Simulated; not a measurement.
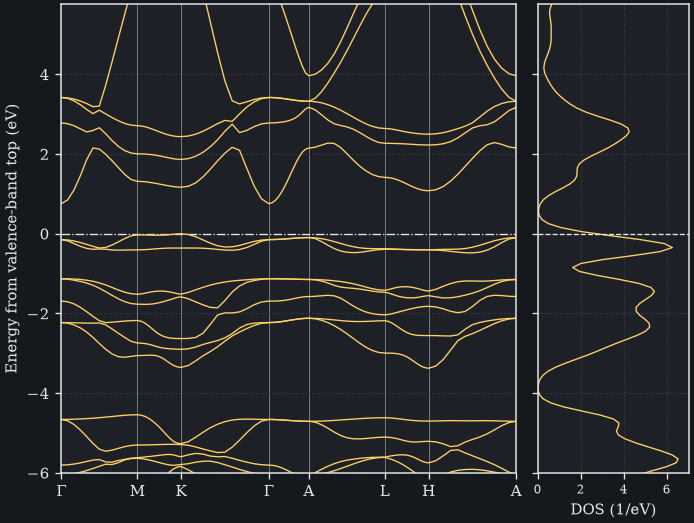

Band structure and density of states. Energies are counted from the top of the valence band. The path runs straight from each named point to the next. The DOS curve is built from the levels of the k mesh with Gaussians 0.55 eV wide, which also blur the band edges; ripples of that width can come from the mesh.

Q: Which system does the plot belong to?
A. CoO, space group P3m1 (No. 156), 4 atoms in the cell (a = 3.198 Å, c = 5.229 Å (hexagonal axes)); r2SCAN
B. fcc Rh, space group Fm-3m (No. 225), 1 atom in the primitive cell (cubic a = 3.796 Å); PBE
C. TiSeS, space group P3m1, 3 atoms in the cell (a = 3.488 Å, c = 6.182 Å (hexagonal axes)); LDA

A: A. The bands leave a gap. The gap along this path is 0.76 eV and indirect, from the valence-band top at K to the conduction-band bottom at Γ; the smallest direct gap is 0.90 eV, at Γ. At M the top valence band lies only 0.03 eV lower. The top valence level at K is a single band, not degenerate (spin aside). The top valence band spans 0.4 eV and the lowest conduction band 1.5 eV. A hexagonal (primitive) lattice: the path Γ–M–K–Γ–A–L–H–A runs through the special points of its Brillouin zone.

Level of theory: r2SCAN, all-electron LAPW, collinear spin, no spin-orbit coupling, 10×10×5 k mesh, Fermi-Dirac smearing of 0.05 eV.

The run ends antiferromagnetic, with site moments up to 2.48 μB. The magnetic state is the one that this start led to; another may lie lower. LDA, GGA and most meta-GGA functionals understate gaps. Most measured crystals of this composition in the Crystallography Open Database have another space group (No. 225).

Wall-clock times: PBE band structure, 0.93 s on 2 threads of Arm Neoverse V1; LDA band structure (3 atoms), 11 s on one thread of Intel Xeon at 2.3 GHz; r2SCAN band structure (4 atoms), 30 s on 4 threads of AMD EPYC 9R45 (Zen 5). Launch command of the longest: `dft run input.yaml --threads 4 --pin off --max-ram 12288MiB --backend cpu --events-out ev --progress --plain --runs-dir out`. Each time covers all that its run computed. The hosts were shared, so the times are rough. The program was a development build.
